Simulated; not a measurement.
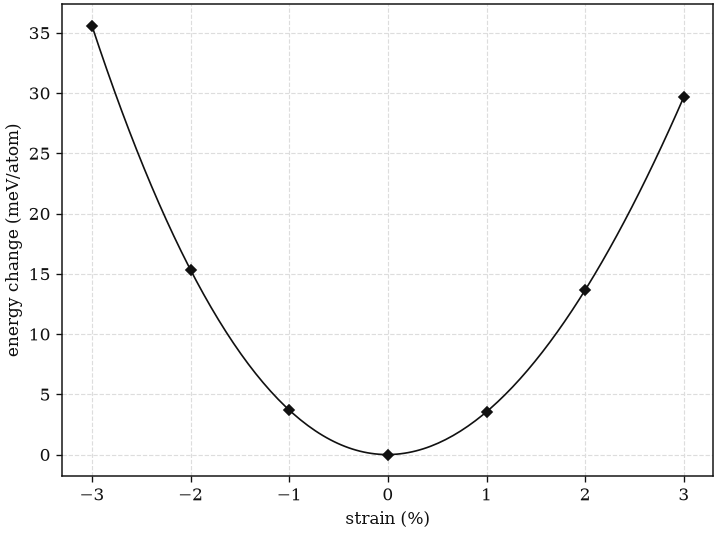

The figure shows the energy change against strain.

Method: energy, stress and cell of a relaxed crystal along a series of strains, atoms and what the cell freedom names relaxed within the symmetry; stress is positive in compression; plane waves with PAW datasets, Γ-centred k mesh; energies extrapolated to zero smearing. Level: PBE, no spin polarisation.

> For which of these solids was it computed?
A. Ni₃S₂, R32 (No. 155), 13.5 Å³/atom, strain kind biaxial ab
B. CsPbF₃, Pm-3m (No. 221), 23.6 Å³/atom, strain kind biaxial ab
C. Co₂Ge, P6_3/mmc (No. 194), 11.6 Å³/atom, strain kind biaxial ab

C, Co₂Ge: energy change from 0.00 meV/atom to 35.59 meV/atom. The others give: Ni₃S₂, energy change from 0.00 meV/atom to 39.55 meV/atom; CsPbF₃, energy change from 0.00 meV/atom to 13.32 meV/atom.

For Co₂Ge, limits of the calculation: no spin polarisation, a magnetic state may lie lower.

For Ni₃S₂, limits of the calculation: no spin polarisation, a magnetic state may lie lower.

Wall time of the runs with 5 to 6 atoms in the input: PBE single point (3 runs), 3.7 to 15 s each; PBE cell relaxation (18 runs), 13 s to 3 min each. They ran on one thread of various AMD EPYC and Intel Xeon processors. Each time covers all that its run computed. The hosts were shared, and the program was a development build.
